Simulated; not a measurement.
The coordinates of a crystal:

```
Bi Te
1.0
     6.34745    0.00000    0.00000
     0.00000    6.34745    0.00000
     0.00000    0.00000    6.34745
Bi Te
4 4
Direct
  0.00000 0.00000 0.00000
  0.00000 0.50000 0.50000
  0.50000 0.00000 0.50000
  0.50000 0.50000 0.00000
  0.50000 0.00000 0.00000
  0.50000 0.50000 0.50000
  0.00000 0.00000 0.50000
  0.00000 0.50000 0.00000
```

> Say what kind of structure these coordinates give.

The formula is BiTe. It belongs to space group Fm-3m (No. 225) and has a face-centred cubic lattice. Type of structure: rock salt (NaCl type). Atoms per cell: 8 (4 Bi, 4 Te). About every Bi there are six Te in an octahedral arrangement at 3.17 Å. Around each Te lie six Bi in an octahedral arrangement at 3.17 Å. The bonds build a three-dimensional framework.

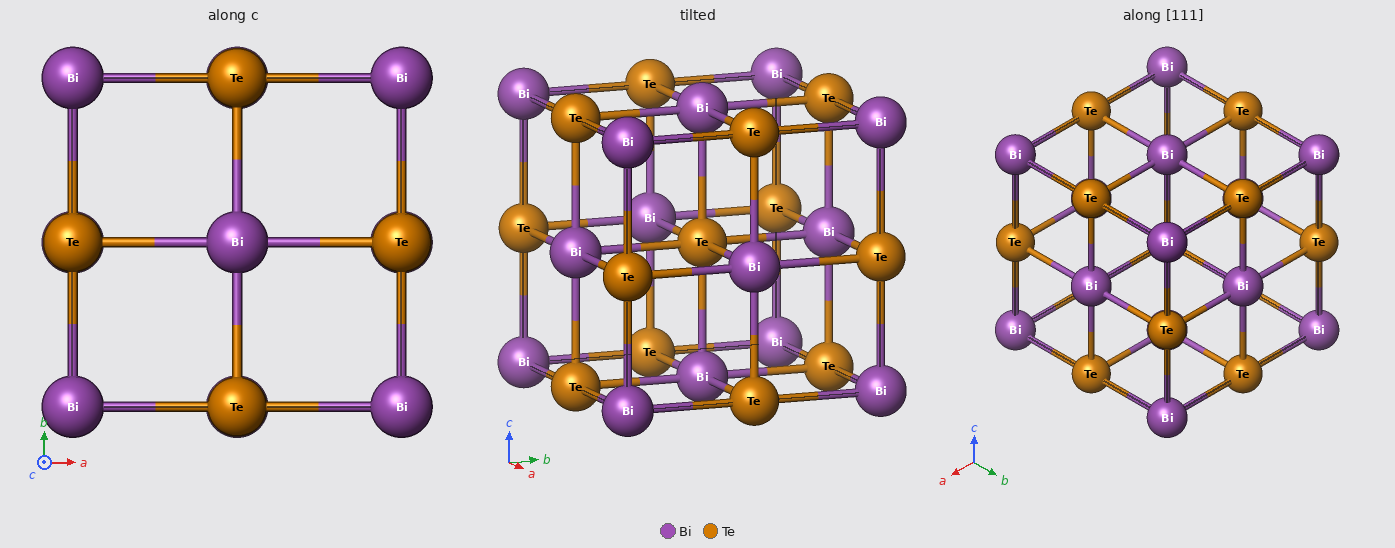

Ball-and-stick representation of a periodic structure, projected along the c axis, slightly off an axis and along [111]. The box is the conventional unit cell; atoms on or close to its faces, edges and corners are drawn wherever they repeat. Colours: bismuth purple, tellurium orange.

Origin of the cell: a structure as deposited in the Crystallography Open Database. It was relaxed with the program, DFT PBE, scalar-relativistic, plane waves, PAW under a constraint or pressure on the cell, so some stress remains.

Timing: the run behind this (2 atoms in its input) took 19 s of wall time on one thread of Arm Neoverse V2, with a peak memory of 0.4 GiB. The command was `dft run input.yaml --threads 1 --pin off --max-ram 2560MiB --backend cpu --events-out ev --progress --plain --runs-dir out`. The host was shared with other jobs. The program was a development build.
